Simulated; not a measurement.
# Run report: Ca2Nb2O7, field-gradient calculation (part 1 of 2)

System: Ca2Nb2O7 (Fd-3m, 22 atoms in the cell).
Method: DFT, PBE, plane waves, PAW, spin-polarised.

The structure derives from a Materials Project entry. Some settings of this run were made unusual or wrong on purpose.

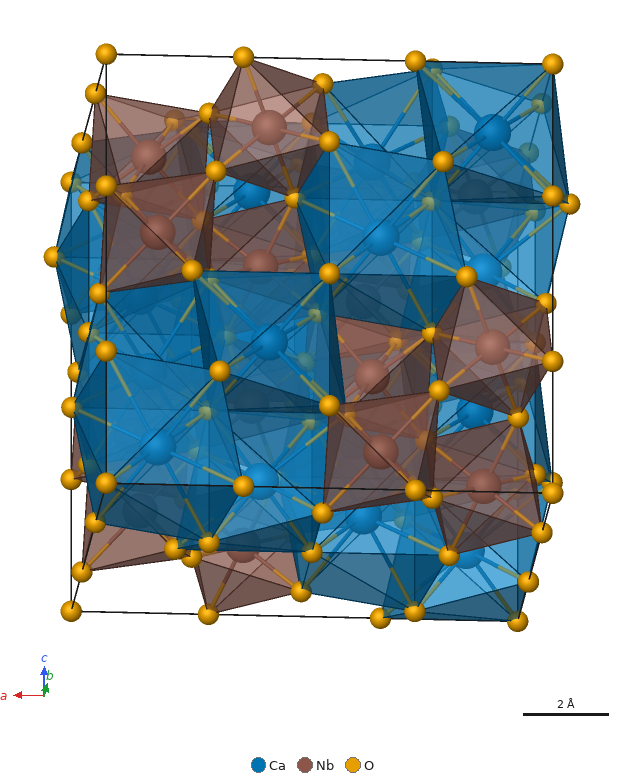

Fig. 1: The structure as given in the input (polyhedral view of the cell 4 times as large as that of the calculation, set on its symmetry axes, seen at an oblique angle; polyhedra are completed across the faces of the cell).

**The input**
```yaml
crystal:
  lattice:
    - [0.0, 5.291711, 5.291711]
    - [5.291711, 0.0, 5.291711]
    - [5.291711, 5.291711, 0.0]
  atoms:
    - { symbol: Ca, position: [0.125, 0.625, 0.125] }
    - { symbol: Ca, position: [0.125, 0.125, 0.625] }
    - { symbol: Ca, position: [0.625, 0.125, 0.125] }
    - { symbol: Ca, position: [0.125, 0.125, 0.125] }
    - { symbol: Nb, position: [0.625, 0.125, 0.625] }
    - { symbol: Nb, position: [0.625, 0.625, 0.125] }
    - { symbol: Nb, position: [0.125, 0.625, 0.625] }
    - { symbol: Nb, position: [0.625, 0.625, 0.625] }
    - { symbol: O, position: [0.0, 0.0, 0.0] }
    - { symbol: O, position: [0.25, 0.25, 0.25] }
    - { symbol: O, position: [0.307404, 0.307404, 0.692596] }
    - { symbol: O, position: [0.557404, 0.557404, 0.942596] }
    - { symbol: O, position: [0.692596, 0.307404, 0.692596] }
    - { symbol: O, position: [0.692596, 0.307404, 0.307404] }
    - { symbol: O, position: [0.307404, 0.692596, 0.692596] }
    - { symbol: O, position: [0.307404, 0.692596, 0.307404] }
    - { symbol: O, position: [0.692596, 0.692596, 0.307404] }
    - { symbol: O, position: [0.942596, 0.557404, 0.557404] }
    - { symbol: O, position: [0.557404, 0.942596, 0.942596] }
    - { symbol: O, position: [0.942596, 0.942596, 0.557404] }
    - { symbol: O, position: [0.942596, 0.557404, 0.942596] }
    - { symbol: O, position: [0.557404, 0.942596, 0.557404] }
kpoints:
  mp_grid: { grid: [4, 4, 4] }
scf:
  occupations: { method: fermi_dirac, width: 0.02 }
  max_iter: 75
hamiltonian:
  xc: pbe
  pseudopotentials: { kind: paw }
output:
  forces: true
  stress: true
  populations: true
  efg:
    quadrupole_moments_barn: { Ca: -0.0408, Nb: -0.32, O: -0.02558 }
    contact_densities: true
magnetization:
  spin_polarized: true
  initial_magnetization: 40
```

Run as:
```bash
dft run input.yaml --threads 1 --pin off --max-ram 2560MiB --backend cpu --events-out ev --progress --plain --runs-dir out
```

**Log**
```
Nb: output.efg is read without spin–orbit coupling, which moves field gradients at and beside such atoms by some per cent and up to a factor of two; PAW files take it under magnetization.noncollinear and magnetization.spin_orbit
Engine: dft, x86_64-unknown-linux-gnu
Pseudopotentials: kind: paw
Pseudopotential: Ca, paw, valence charge 10, recommended cutoff 420 eV (normal), Ca.paw
Pseudopotential: Nb, paw, valence charge 13, recommended cutoff 420 eV (normal), Nb.paw
Pseudopotential: O, paw, valence charge 6, recommended cutoff 420 eV (normal), O.paw
Functional definition: PBE
  parameter kappa = 0.804
  parameter beta = 0.06672455060314922
  exchange = pbe_x(kappa = kappa, mu = beta*pi^2/3)
  correlation = pbe_c(beta = beta)
Crystal: 22 atoms, lattice volume = 296.359 Å³
Basis set: ecut = 420 eV, 5817 PW (Γ), exchange–correlation on 108×108×108 points (8 copies of the dense FFT grid, shifted against one another)
Bands: 130, of which v1, the nominal top of the filled ones, is band 88 counted from 1 (87 counted from 0)
Symmetry: 48 space group operations
Space group: Fd-3m (ITA 227), of the structure as read, at distance tolerance 6.7e-5 Å
Magnetic group: BNS 227.128 (UNI 1630), of the structure as read, at distance tolerance 6.7e-5 Å
k-points: 8 of 64
Non-local potential: Ca, projectors of the file, l = 0: 3, l = 1: 2, l = 2: 2
Non-local potential: Nb, projectors of the file, l = 0: 3, l = 1: 2, l = 2: 2, l = 3: 1
Non-local potential: O, projectors of the file, l = 0: 2, l = 1: 2, l = 2: 1
PAW form: soft (Blöchl's): semilocal exchange-correlation on the pseudo side does not see the compensation charge
PAW one-centre angular grid: Ca, 110 points (default); XC on 64 Gauss nodes
PAW one-centre angular grid: Nb, 590 points (default); XC on 64 Gauss nodes
PAW one-centre angular grid: O, 110 points (default); XC on 64 Gauss nodes
Initial density: superposition of atomic densities (chi_scale 0.1, normalization cell, long waves kept (reshape's long-wave potential 0.17 eV rms))
Starting moments: Σ|m| = 40 μB on 22 of 22 sites
Initial wavefunctions: pseudopotential atomic-orbital guess
Functional: x = pbe(κ = 0.804, μ = 0.2195149727645171), c = pbe(β = 0.06672455060314922)
SCF iter   1: F=—  HF=-33370.211844 eV  |F-HF|=—  |Δ(HF+E_count)|=         —  Δρ=1.59e-1 (↑1.59e-1 ↓9.05e-2)  dr2=4.45e2  dr2_m=6.66e0  M=40.000 μB ∫|m|=40.000 μB  β_m=0.30  ethr=3.10e-3  ⟨swp⟩=10.6  Hψ=11452  notcnv=0  defer=45
Mixer restart at iter 1: flushing history
preconditioner: auto → Kerker (q_TF=auto, 2.501 Å⁻¹)  [metal: Δε(μ)=0.010 eV  Ē_g=9.980 eV  σ=0.020 eV  W_gap=0.12  n_scr=64 (ndim 8)  ℏωp=22.6 eV  f_vac=0.000  D(μ)=27.36/eV (n_scr^D=330)]
spin=Collinear: Kerker preconditioning applied to the charge; magnetization (m = ρ↑ − ρ↓) channel mixes plain (no charge-response kernel on spin).
SCF iter   2: F=—  HF=-33414.540441 eV  |F-HF|=—  |Δ(HF+E_count)|=         —  Δρ=1.48e-1 (↑1.20e-1 ↓1.48e-1)  dr2=1.41e1  dr2_m=4.73e1  M=0.000 μB ∫|m|=2.181 μB  β_m=0.30  ethr=3.10e-3  ⟨swp⟩=3.9  Hψ=4651  notcnv=0  defer=219
Mixer restart at iter 2: flushing history
preconditioner: auto → Resta (q_TF=auto, 2.501 Å⁻¹)  ε∞=4.0  [insulator: Δε(μ)=1.710 eV  Ē_g=14.581 eV  σ=0.020 eV  W_gap=1.00  n_scr=64 (ndim 8)  ℏωp=25.2 eV  f_vac=0.000  D(μ)=0.00/eV (n_scr^D=0)  ε∞_Penn≈4.0]
spin=Collinear: Resta preconditioning applied to the charge; magnetization (m = ρ↑ − ρ↓) channel mixes plain (no charge-response kernel on spin).
SCF iter   3: F=—  HF=-33430.782531 eV  |F-HF|=—  |Δ(HF+E_count)|=    1.62e1  Δρ=1.05e-1 (↑8.57e-2 ↓1.05e-1)  dr2=8.41e0  dr2_m=2.37e1  M=0.000 μB ∫|m|=1.639 μB  β_m=0.65  ethr=3.10e-3  ⟨swp⟩=2.0  Hψ=3189  notcnv=0  defer=310
SCF iter   4: F=—  HF=-33449.702733 eV  |F-HF|=—  |Δ(HF+E_count)|=    1.89e1  Δρ=1.02e-2 (↑1.02e-2 ↓6.78e-3)  dr2=5.26e-1  dr2_m=1.85e-2  M=0.000 μB ∫|m|=0.264 μB  β_m=0.82  ethr=3.10e-3  ⟨swp⟩=3.6  Hψ=4473  notcnv=0  defer=306
SCF iter   5: F=—  HF=-33449.777201 eV  |F-HF|=—  |Δ(HF+E_count)|=   7.45e-2  Δρ=3.16e-3 (↑2.21e-3 ↓3.16e-3)  dr2=7.53e-2  dr2_m=1.20e-3  M=0.000 μB ∫|m|=0.067 μB  β_m=0.78  ethr=2.99e-4  ⟨swp⟩=3.1  Hψ=3583  notcnv=0  defer=310
SCF iter   6: F=—  HF=-33449.767335 eV  |F-HF|=—  |Δ(HF+E_count)|=   9.87e-3  Δρ=9.98e-4 (↑9.98e-4 ↓9.58e-4)  dr2=1.14e-2  dr2_m=1.45e-4  M=0.000 μB ∫|m|=0.016 μB  β_m=0.82  ethr=4.28e-5  ⟨swp⟩=2.4  Hψ=3275  notcnv=0  defer=310
SCF iter   7: F=—  HF=-33449.778508 eV  |F-HF|=—  |Δ(HF+E_count)|=   1.12e-2  Δρ=3.34e-4 (↑3.34e-4 ↓3.34e-4)  dr2=1.48e-3  dr2_m=9.38e-6  M=0.000 μB ∫|m|=0.006 μB  β_m=0.91  ethr=6.45e-6  ⟨swp⟩=2.0  Hψ=3146  notcnv=0  defer=310
SCF iter   8: F=—  HF=-33449.779045 eV  |F-HF|=—  |Δ(HF+E_count)|=   5.37e-4  Δρ=2.23e-4 (↑2.11e-4 ↓2.23e-4)  dr2=4.42e-4  dr2_m=1.45e-6  M=0.000 μB ∫|m|=0.002 μB  β_m=0.83  ethr=8.40e-7  ⟨swp⟩=2.0  Hψ=3030  notcnv=0  defer=310
SCF iter   9: F=—  HF=-33449.779221 eV  |F-HF|=—  |Δ(HF+E_count)|=   1.76e-4  Δρ=5.17e-5 (↑5.12e-5 ↓5.17e-5)  dr2=3.09e-5  dr2_m=2.88e-8  M=0.000 μB ∫|m|=0.000 μB  β_m=0.89  ethr=2.51e-7  ⟨swp⟩=2.1  Hψ=2865  notcnv=0  defer=310
SCF iter  10: F=—  HF=-33449.779248 eV  |F-HF|=—  |Δ(HF+E_count)|=   2.71e-5  Δρ=1.22e-5 (↑1.22e-5 ↓9.96e-6)  dr2=1.38e-6  dr2_m=3.31e-8  M=0.000 μB ∫|m|=0.000 μB  β_m=0.95  ethr=1.76e-8  ⟨swp⟩=2.0  Hψ=2945  notcnv=0  defer=310
SCF iter  11: F=—  HF=-33449.779251 eV  |F-HF|=—  |Δ(HF+E_count)|=   2.41e-6  Δρ=3.32e-6 (↑3.06e-6 ↓3.32e-6)  dr2=1.23e-7  dr2_m=2.38e-9  M=0.000 μB ∫|m|=0.000 μB  β_m=0.97  ethr=7.85e-10  ⟨swp⟩=2.0  Hψ=3168  notcnv=0  defer=310
SCF iter  12: F=—  HF=-33449.779251 eV  |F-HF|=—  |Δ(HF+E_count)|=   1.42e-7  Δρ=7.58e-7 (↑7.58e-7 ↓7.21e-7)  dr2=8.28e-9  dr2_m=9.43e-12  M=0.000 μB ∫|m|=0.000 μB  β_m=0.99  ethr=6.99e-11  ⟨swp⟩=2.0  Hψ=2784  notcnv=0  defer=310
SCF iter  13: F=-33449.779251 eV  HF=-33449.779251 eV  |F-HF|=3.20e-10  |Δ(HF+E_count)|=   9.69e-9  Δρ=2.28e-7 (↑2.25e-7 ↓2.28e-7)  dr2=4.97e-10  dr2_m=6.67e-12  M=0.000 μB ∫|m|=0.000 μB  ethr=4.71e-12  ⟨swp⟩=8.6  Hψ=8826  notcnv=0
SCF 1 converged in 13 iterations: F = -33449.779251 eV  dr2 = 4.97e-10
  greatest PAW one-centre occupation: 0.999 electrons in one spin orbital (limit 2), on the Nb atom at site 4 (counted from 0), in its partial waves of l = 0
```

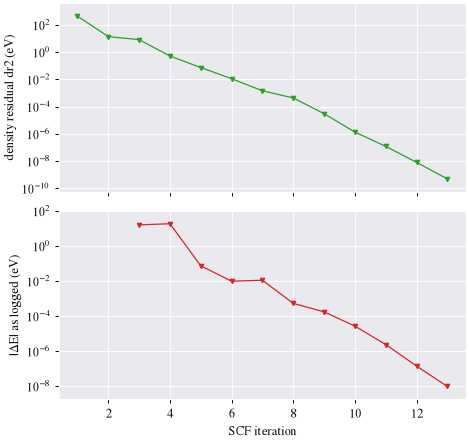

Fig. 2: Convergence of the self-consistent field: density residual dr2 and size of the energy change against the SCF iteration. The residual falls at every step.

```
WARN: the starting moments were not kept: the SCF closed with an absolute magnetisation of 5.1e-6 μB, where they sum to 40 μB in size (22 sites). That is at most 0.1 of that sum. Measured as dr2_m measures the in/out step, that magnetisation stands 1.2e-12 eV from none, at or under the dr2_threshold of 1.0e-7 eV: it is no larger than a step whose dr2_m would equal this threshold. The system may hold no moment; this SCF shows only that its start led to no more than that. To try another start: raise the starting moments (crystal.atoms[].spin, magnetization.per_species, magnetization.initial_magnetization, or on a non-collinear deck that types none of these the spinor_matrix: blocks that start its atoms; where the total moment is fixed, keep their sum and leave initial_magnetization as it is; typed ones take the place of any that the run laid by itself, positive ones on a crystal's lanthanoids without a Hubbard term where scf.initial_density.shell_occupations: [] is typed) or, if the notice of its spin-set hold's release reads "site moments contracting" or "site moments show no strong build", lengthen the hold (scf.mixing.spin_hold: { on: { confirm: 4 } }). Each may lead to a state that holds a moment. A second SCF, from the converged charge density, with the starting moments and any scf.initial_density.shell_occupations laid on it anew, would have followed, and was not run: the deck does not ask for one (magnetization.retry_lost_moments is false, the default). To let it run, set magnetization.retry_lost_moments: true and run the deck again, where that key's refused combinations let it; where memory then withholds it, that run's warning says so.
SCF converged after 13 iterations
Magnetization: 0.0000 μB (88.0000 up, 88.0000 down)
Absolute magnetization: 0.0000 μB (∫|ρ↑−ρ↓|, with the PAW one-centre terms)
Spin contamination: 0.0000 ħ² per cell (⟨S²⟩ above its minimum at these occupations)
Per-site moments (μB) at R_I (Å): [(-1.5296463971264734e-8, 0.9451934570688957), (-1.529646395873493e-8, 0.9451934570688957), (-1.5296463941184483e-8, 0.9451934570688957), (-1.529646383851056e-8, 0.9451934570688958), (-1.4914756869126584e-7, 0.8262436289659171), (-1.4914756870663647e-7, 0.8262436289659171), (-1.4914756868753977e-7, 0.8262436289659171), (-1.491475686717176e-7, 0.8262436289659174), (1.4004850576520453e-7, 0.9451934570688958), (1.4004850586064799e-7, 0.9451934570688957), (1.8249212796562386e-7, 0.8262436289659174), (1.8249212782532858e-7, 0.8262436289659171), (1.8249212781724682e-7, 0.8262436289659174), (1.8249212792528212e-7, 0.8262436289659174), (1.8249212778942055e-7, 0.8262436289659174), (1.8249212794819936e-7, 0.8262436289659174), (1.8249212771649112e-7, 0.8262436289659174), (1.8249212783554128e-7, 0.8262436289659171), (1.8249212796446165e-7, 0.8262436289659176), (1.824921279553974e-7, 0.8262436289659176), (1.824921279934766e-7, 0.8262436289659176), (1.8249212793070157e-7, 0.8262436289659171)]
Free energy (F): -33449.779251 eV
Harris-Foulkes:  -33449.779251 eV  (|F-HF|=3.20e-10)
Internal energy: -33449.779251 eV  (E = F + TS)
E sigma→0 (E₀):  -33449.779251 eV
Fermi energy:    9.216008 eV
--- Per-component energies (eV) ---
  E_band       = -1261.255614
  E_kinetic    = 5130.735228
  E_local      = -11854.757211  (includes V_loc(G=0)·N_el)
  E_nonlocal   = 1377.203521
  E_hartree    = 4059.986701
  E_xc         = -2288.162320
  E_vxc        = -2859.045890  (∫ρ·V_xc dr)
  E_paw        = -17929.673252  (= ΣΔE_a)
  E_vpaw       = -1175.398230  (= ΣTr[D̂ρ^β])
  E_aug_tail   = 0.034203  (compensation charges beyond the density's cutoff)
  E_ewald      = -11945.146121
  E_smearing   = -0.000000  (= −TS)
  E_closure    = -0.000000  (closes the sum)
  Σ components = -33449.779251   (vs F -33449.779251, Δ=0.00e0)
--- Forces (eV/Å), atoms counted from 1 ---
  atom   1  Ca     0.00000000    -0.00000000     0.00000000
  atom   2  Ca     0.00000000     0.00000000     0.00000000
  atom   3  Ca     0.00000000    -0.00000000     0.00000000
  atom   4  Ca     0.00000000    -0.00000000     0.00000000
  atom   5  Nb     0.00000000    -0.00000000    -0.00000000
  atom   6  Nb     0.00000000    -0.00000000     0.00000000
  atom   7  Nb     0.00000000    -0.00000000     0.00000000
  atom   8  Nb     0.00000000    -0.00000000    -0.00000000
  atom   9  O     -0.00000000    -0.00000000     0.00000000
  atom  10  O     -0.00000000    -0.00000000     0.00000000
  atom  11  O      0.00000000    -0.00000000     0.28780154
  atom  12  O      0.00000000     0.00000000     0.28780154
  atom  13  O     -0.00000000    -0.28780154     0.00000000
  atom  14  O      0.28780154    -0.00000000    -0.00000000
  atom  15  O     -0.28780154     0.00000000    -0.00000000
  atom  16  O      0.00000000     0.28780154     0.00000000
  atom  17  O      0.00000000    -0.00000000    -0.28780154
  atom  18  O      0.28780154    -0.00000000     0.00000000
  atom  19  O     -0.28780154     0.00000000     0.00000000
  atom  20  O     -0.00000000     0.00000000    -0.28780154
  atom  21  O     -0.00000000    -0.28780154    -0.00000000
  atom  22  O      0.00000000     0.28780154    -0.00000000
  max |Σ_I F_I| component: 1.11e-16 eV/Å
--- Stress (GPa, compression-positive) ---
       -3.901266       0.000000      -0.000000
        0.000000      -3.901266      -0.000000
       -0.000000      -0.000000      -3.901266
  P = ⅓ Tr σ = -3.9013 GPa (-39.013 kbar)
```

Time and hardware: of two timed runs behind this (inputs of 22 atoms), the shorter took 20 s of wall time and the longer 57 s, on one thread of Intel Xeon 6975P-C (Granite Rapids). The hosts were shared, and the program was a development build.
